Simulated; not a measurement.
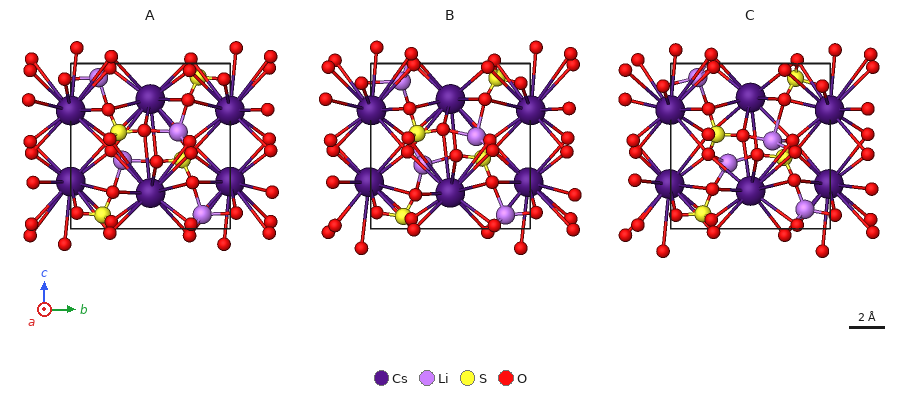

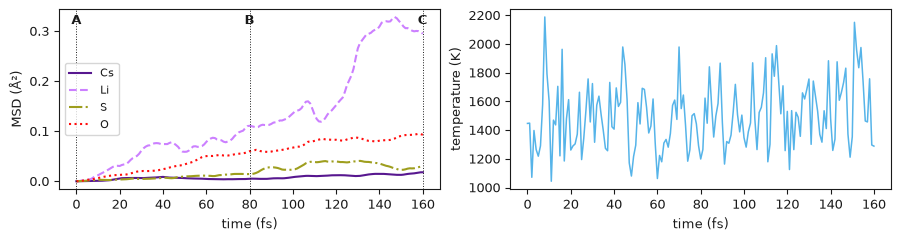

A Born-Oppenheimer molecular dynamics run of a 28-atom cell of CsLiSO₄ (set up in P2_1/c), 160 fs long. Frames (A at 0 fs, B at 80 fs, C at 160 fs) and the history of the run. A ball-and-stick model of the simulation cell, seen along the a axis. Bonds to atoms that aren't drawn are left out.

These are results of DFT PBEsol, scalar-relativistic, plane waves, PAW, not measurements. Run with plane-wave cutoff 420 eV; k-point mesh 2 × 1 × 1; Fermi-Dirac smearing 0.05 eV; Langevin thermostat (NVT); set temperature 1500 K; time step 1 fs; friction 0.5 per fs.

> Describe the run.

The mean temperature in the second half is 1537 K (standard deviation 230 K). The potential energy in the second half lies on average 142 meV per atom above the first frame. In the second half of the run the atoms are, in the root-mean-square, this far from where they began (common drift taken out): Li 0.45 Å, O 0.28 Å, S 0.18 Å, Cs 0.10 Å. The run lasts only 160 fs, too short to tell vibration from diffusion. The friction is so strong that the slow modes are overdamped, and the motion no longer resembles free dynamics.

Cost: 20 min on 1 thread of Arm Neoverse V1, on a shared host, peak memory 0.8 GiB.
